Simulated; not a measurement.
Here is a crystal structure:

```
CELL_PARAMETERS angstrom
-3.10114 0.00000 0.00000
-1.55057 -2.68567 0.00000
0.00000 0.00000 15.76378
ATOMIC_POSITIONS crystal
Ta 0.66667 0.66667 0.26615
Ta 0.66667 0.66667 0.57584
Ta 0.33333 0.33333 0.73385
Ta 0.33333 0.33333 0.42416
N 0.00000 0.00000 0.65485
N 0.00000 0.00000 0.34515
```

### Give a crystallographic description of this input.

The solid is Ta2N. One cell contains 4 Ta, 2 N, 6 atoms in all. The coordination, counted out to bonding distance, is Ta 12 to 15 (mean 13.5) and N 6.

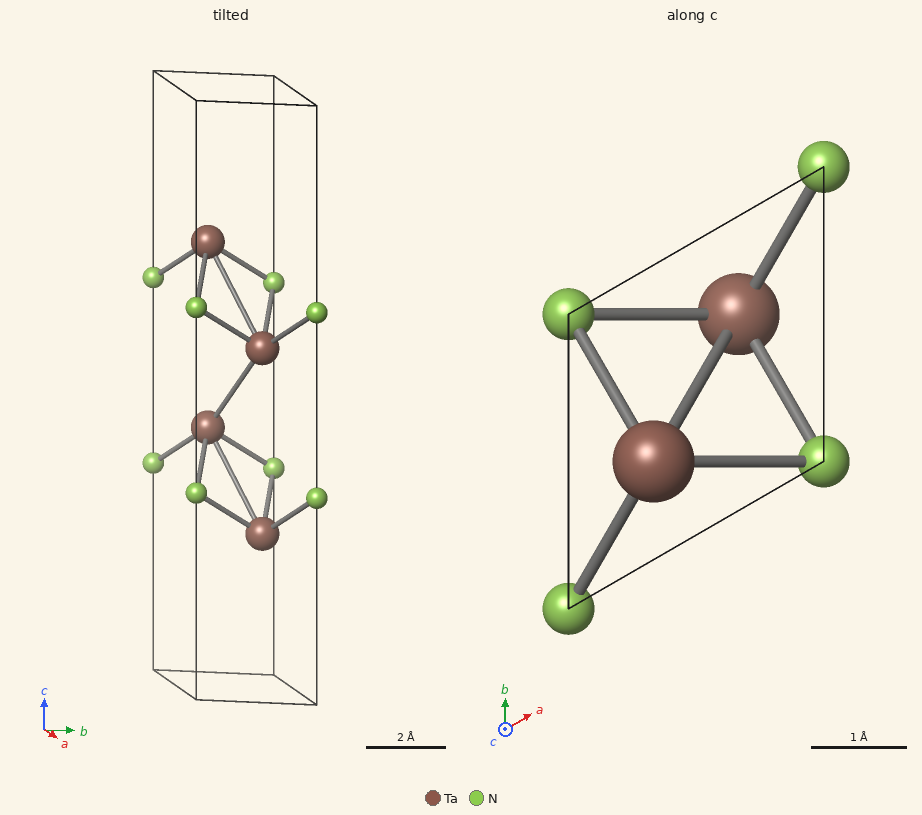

Drawn in the ball-and-stick manner and seen slightly off an axis and along the c axis. The wireframe shows the simulation cell.

Provenance: a structure listed in the Materials Project. The crystal was then opened or pressed together across a cut. It went into a calculation with the program.

Time and hardware: the PBE single point behind this (6 atoms in its input) needed 38 s on 2 threads of Intel Xeon at 2.5 GHz (Skylake/Cascade Lake), with a peak memory of 0.78 GiB. The host was shared, so the time is rough. The program was a development build.
